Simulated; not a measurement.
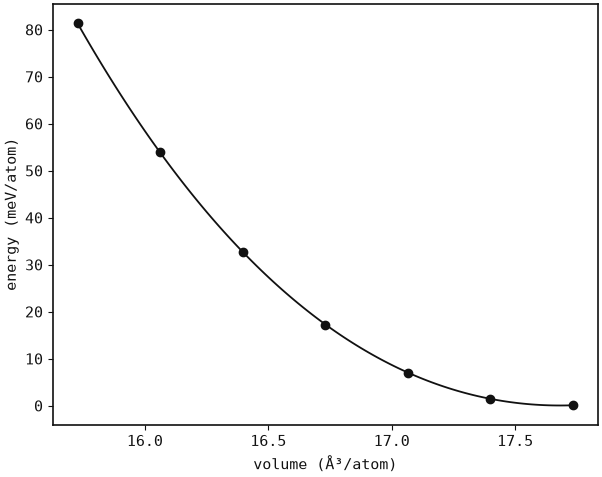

Plotted: energy against volume.

Method: plane-wave DFT, no spin polarisation; energies at scaled volumes of the given cell, shape and fractions fixed, counted from the fit's minimum, third-order Birch-Murnaghan fit. Level: revPBE.

### For which of these solids was it computed?
A. ZrC, Fm-3m (No. 225)
B. Si, Fd-3m (No. 227)
C. Ti, Fm-3m (No. 225)

C, Ti: energy from 0.03 meV/atom to 81.36 meV/atom, V0 17.68 Å³/atom, B0 98 GPa. The others give: ZrC, energy from 0.06 meV/atom to 32.48 meV/atom, V0 13.19 Å³/atom, B0 215 GPa; Si, energy from 0.34 meV/atom to 47.73 meV/atom, V0 20.73 Å³/atom, B0 86.2 GPa.

For Si, limits of the calculation: the functional was run on potentials made for another functional.

For Ti, limits of the calculation: the fit and the printed pressures may not fully agree, or the minimum may lie near the end of the range; the functional was run on potentials made for another functional.

For ZrC, limits of the calculation: the functional was run on potentials made for another functional.

Run times: 3 timed runs behind this (revPBE equation of state) took 4.2 to 15 s of wall time each, on 1 to 2 threads of Arm Neoverse V1 or Arm Neoverse V2. The hosts were shared with other jobs. The program was a development build.
